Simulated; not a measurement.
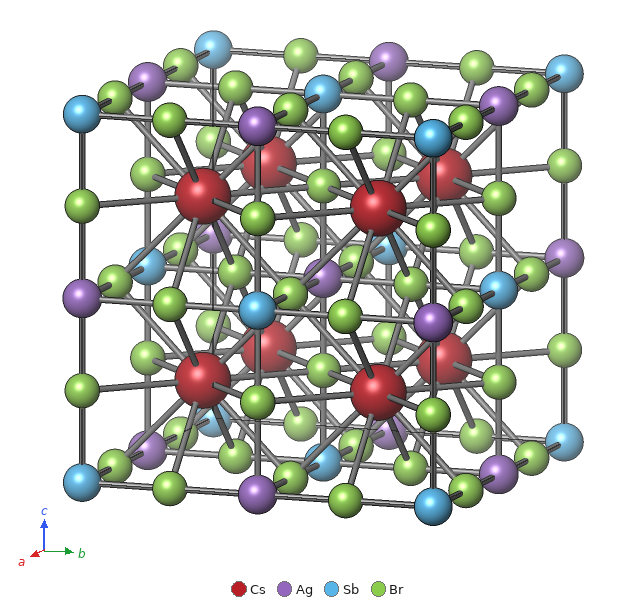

This ball-and-stick model is shown slightly off an axis. The conventional unit cell is drawn as a box. Cell: a = 11.24 Å, b = 11.24 Å, c = 11.24 Å, α = 90.00°, β = 90.00°, γ = 90.00°.

The cell started as a structure listed in the Materials Project. Earlier steps of the study may have refined or changed the cell and positions. It went into a calculation with the program.

### Caption:

Composition: Cs2AgSbBr6. Space group: Fm-3m (No. 225). Lattice: face-centred cubic. It adopts the structure known as double perovskite (elpasolite, K₂NaAlF₆ type). Cell content 8 Cs, 4 Ag, 4 Sb, 24 Br; Z = 4. Cs bonds to twelve Br in a cuboctahedral arrangement at about 4.0 Å. About every Ag there are six Br in an octahedral arrangement at about 2.8 Å. Sb bonds to six Br in an octahedral arrangement at about 2.8 Å. Br is linked to four Cs, one Ag and one Sb in a distorted octahedral arrangement (about 4.0 Å to Cs, 2.8 Å to Ag, 2.8 Å to Sb). The bonds build a three-dimensional framework.

All computed values are from DFT r2SCAN, scalar-relativistic, plane waves, PAW. Settings: wavefunction cutoff 500 eV, k-points about 0.24 Å⁻¹ apart, Gaussian smearing of 0.02 eV, no spin polarisation.

### Does it come out as a metal, or with a gap?

A semiconductor at this level, with a gap of 1.13 eV, indirect.

### What net charge does each kind of atom have (Bader)?

Cs +0.88 e; Ag +0.56 e; Sb +1.39 e; Br -0.62 e.

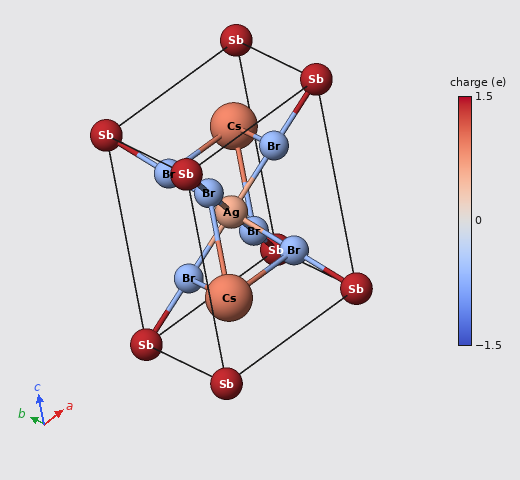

The atoms coloured by those charges. The run's cell of 10 atoms is drawn, so axes and origin can differ from the first picture.

### Is this an equilibrium geometry for the method given?

Yes. All forces vanish to within 0.01 eV/Å. The pressure is 0.0 GPa, close to zero.

Time and hardware: a run of the r2SCAN single point behind this (10 atoms in its input) took 2.2 min of wall time on 2 threads of Arm Neoverse V1, with a peak memory of 2.2 GiB. Launch command: `dft run input.yaml --threads 2 --pin off --max-ram 5120MiB --backend cpu --events-out ev --progress --plain --runs-dir out`. The host was shared, so the time is rough. The program was a development build.
